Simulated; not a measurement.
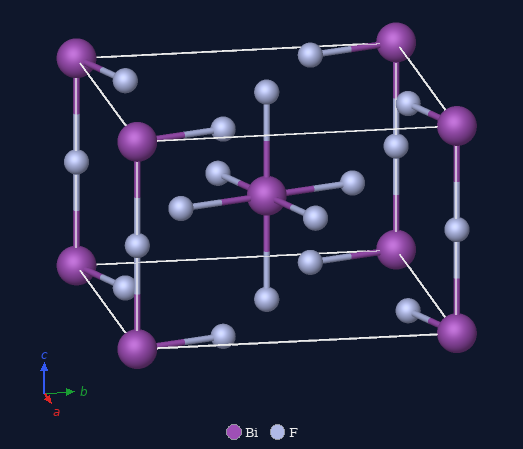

Shown here is a ball-and-stick view of the crystal, taken slightly off an axis. The box is the conventional unit cell; atoms on or close to its faces, edges and corners are drawn wherever they repeat.

**What composition does the cell have?**

BiF5. The cell holds 2 Bi, 10 F, counting shared atoms by their share.

**What are the crystal system and the lattice centring?**

Body-centred tetragonal.

**Which of the 230 space groups is it?**

I4/m (No. 87), with Bi on 2a, F on 8h and F on 2b.

**Describe the coordination of Bi.**

Each Bi has six F in a distorted octahedral arrangement.

**In how many dimensions do the bonds extend?**

The bonds build BiF5 chains along [001].

Source of the structure: a structure as deposited in the Crystallography Open Database. Earlier steps of the study may have refined or changed the cell and positions. A calculation with the program used it as input.

Time and hardware: the run behind this (6 atoms in its input, 2 SCF iterations) took 38 s of wall time on one thread (processor not recorded). The program was a development build.
